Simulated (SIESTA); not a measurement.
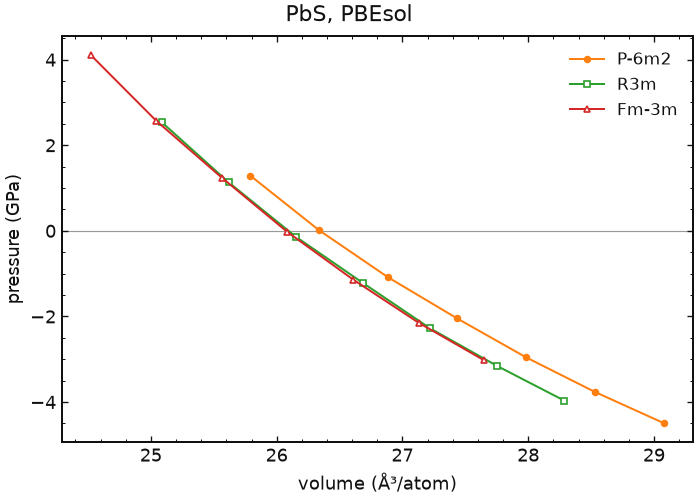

Plotted: pressure against volume, with one curve for each structure, for PbS.

Computed with SIESTA 5.4.2: DFT in numerical atomic orbitals with pseudopotentials, no spin polarisation; energies at scaled volumes of the given cell, shape and fractions fixed, counted from the fit's minimum, third-order Birch-Murnaghan fit. Level: PBEsol.

- occupations: Fermi–Dirac
- smearing width: 0.05 eV
- potentials: PseudoDojo 0.4 standard, converted to PSML, two zetas on semicore shells

Settings that differ: P-6m2: k mesh 8×8×7; R3m: k mesh 8×8×8; Fm-3m: k mesh 8×8×8.

Give the values behind the plot as a table.

P-6m2:
```json
{"volume (Å³/atom)": "25.79", "pressure (GPa)": "1.29"}
{"volume (Å³/atom)": "26.34", "pressure (GPa)": "0.01"}
{"volume (Å³/atom)": "26.89", "pressure (GPa)": "-1.09"}
{"volume (Å³/atom)": "27.44", "pressure (GPa)": "-2.05"}
{"volume (Å³/atom)": "27.98", "pressure (GPa)": "-2.96"}
{"volume (Å³/atom)": "28.53", "pressure (GPa)": "-3.77"}
{"volume (Å³/atom)": "29.08", "pressure (GPa)": "-4.50"}
```

R3m:
```json
{"volume (Å³/atom)": "25.08", "pressure (GPa)": "2.54"}
{"volume (Å³/atom)": "25.62", "pressure (GPa)": "1.13"}
{"volume (Å³/atom)": "26.15", "pressure (GPa)": "-0.14"}
{"volume (Å³/atom)": "26.69", "pressure (GPa)": "-1.22"}
{"volume (Å³/atom)": "27.22", "pressure (GPa)": "-2.28"}
{"volume (Å³/atom)": "27.75", "pressure (GPa)": "-3.16"}
{"volume (Å³/atom)": "28.29", "pressure (GPa)": "-3.97"}
```

Fm-3m:
```json
{"volume (Å³/atom)": "24.52", "pressure (GPa)": "4.11"}
{"volume (Å³/atom)": "25.04", "pressure (GPa)": "2.57"}
{"volume (Å³/atom)": "25.56", "pressure (GPa)": "1.24"}
{"volume (Å³/atom)": "26.09", "pressure (GPa)": "-0.03"}
{"volume (Å³/atom)": "26.61", "pressure (GPa)": "-1.14"}
{"volume (Å³/atom)": "27.13", "pressure (GPa)": "-2.15"}
{"volume (Å³/atom)": "27.65", "pressure (GPa)": "-3.03"}
```

Caveats: mulliken charges of long orbitals; spin-orbit coupling left out, heavy elements; shape and atomic fractions are frozen while scaling, which makes layered, chain and framework solids too stiff.

Timing: 3 timed runs behind this (PBEsol equation of state; inputs of 2 atoms) took 3 to 3.8 min of wall time each, on one thread of Arm Neoverse V1 or Arm Neoverse V2. The hosts were shared, so the times are rough.
